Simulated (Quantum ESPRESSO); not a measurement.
System: zincblende BeTe, space group F-43m (No. 216), 2 atoms in the primitive cell. Cell and atoms are relaxed at each pressure; at 0 GPa, cubic a = 5.578 Å. Quantum ESPRESSO 7.5; LDA, SSSP 1.3 efficiency PBE, no spin polarisation, no spin-orbit coupling, 8×8×8 k mesh, 857 eV cutoff, Fermi-Dirac smearing of 0.05 eV.

At 0 GPa the lowest conduction levels at the points plotted lie 1.73 eV (X), 2.51 eV (K), 3.09 eV (L) and 3.54 eV (Γ) above the valence top at Γ.

> How does each level move from 0 GPa to 10 GPa?

X falls by 0.34 eV, K falls by 0.23 eV, L rises by 0.36 eV and Γ falls by 0.13 eV. Straight lines through the points have slopes of −34 at X, −23 at K, +35 at L and −12 at Γ (meV per GPa). The lowest is the one at X, over the whole range, so among these points the gap stays indirect.

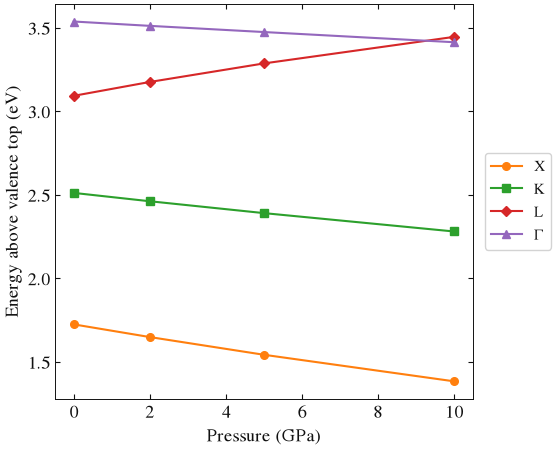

Lowest conduction level at each named k point, counted from the valence-band top at Γ.

| pressure | X (eV) | K (eV) | L (eV) | Γ (eV) | volume (Å³/atom) |
| --- | --- | --- | --- | --- | --- |
| 0 GPa | 1.73 | 2.51 | 3.09 | 3.54 | 21.70 |
| 2 GPa | 1.65 | 2.46 | 3.18 | 3.51 | 21.06 |
| 5 GPa | 1.54 | 2.39 | 3.29 | 3.47 | 20.26 |
| 10 GPa | 1.38 | 2.28 | 3.45 | 3.41 | 19.19 |

The potentials were made for another functional. Spin-orbit coupling is left out, which matters for Te. LDA, GGA and most meta-GGA functionals understate gaps. The lowest empty level at Γ is threefold here, not the s-like one.

Run times: 4 timed runs behind this (LDA cell relaxation; inputs of 2 atoms) needed 67 to 83 s of wall time each, on one thread of Arm Neoverse V1. Launch command: `OMP_NUM_THREADS=1 pw.x -in pw.in > pw.out`. The hosts were shared, so the times are rough.
